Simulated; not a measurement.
System: zincblende GaSb, space group F-43m (No. 216), 2 atoms in the primitive cell. The cell is scaled uniformly. Method: r2SCAN, built-in PAW, no spin polarisation, no spin-orbit coupling, 8×8×8 k mesh, 500 eV cutoff.

At a = 6.118 Å the lowest conduction levels at the points plotted lie 0.46 eV (Γ), 0.70 eV (L), 1.13 eV (X) and 1.65 eV (K) above the valence top at Γ.

Q: How does each level move from a = 5.993 Å to a = 6.199 Å?

A: Γ falls by 0.78 eV, L falls by 0.24 eV, X rises by 0.11 eV and K rises by 0.08 eV. Straight lines against ln V have slopes of −7.7 eV at Γ, −2.4 eV at L, +1.1 eV at X and +0.8 eV at K. Going by straight lines between the points, the lowest is the one at L up to about a = 6.030 Å and the one at Γ beyond. With the valence top at Γ, the lowest of these transitions turns from indirect to direct near a = 6.030 Å.

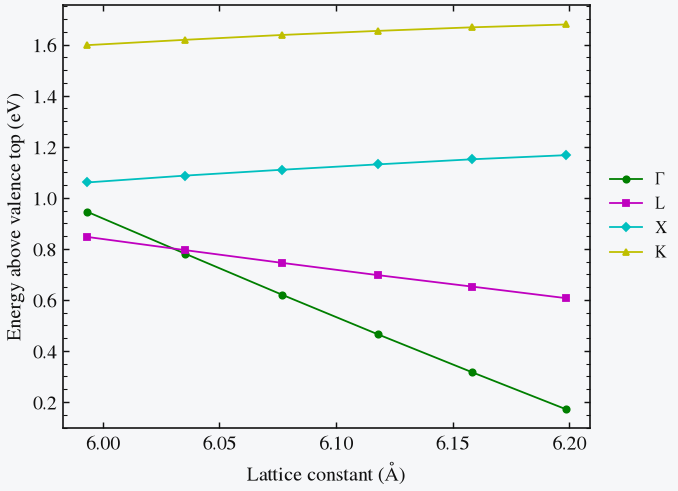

Lowest conduction level at each named k point, counted from the valence-band top at Γ.

```csv
cell,Γ (eV),L (eV),X (eV),K (eV)
a = 5.993 Å,0.95,0.85,1.06,1.60
a = 6.035 Å,0.78,0.79,1.09,1.62
a = 6.077 Å,0.62,0.74,1.11,1.64
a = 6.118 Å,0.46,0.70,1.13,1.65
a = 6.159 Å,0.32,0.65,1.15,1.67
a = 6.199 Å,0.17,0.61,1.17,1.68
```

The PAW data sets were made with another functional. LDA, GGA and most meta-GGA functionals understate gaps. Spin-orbit coupling is left out, which matters for Sb.

Wall-clock times with 2 atoms in the input: r2SCAN single point (5 runs), 3.9 to 5.7 s each on 2 threads of Arm Neoverse V2; r2SCAN band structure, 11 s on 2 threads of AMD EPYC 7R43 (Zen 3). The times give a sense of scale, and aren't a controlled comparison. The hosts were shared with other jobs. The program was a development build.
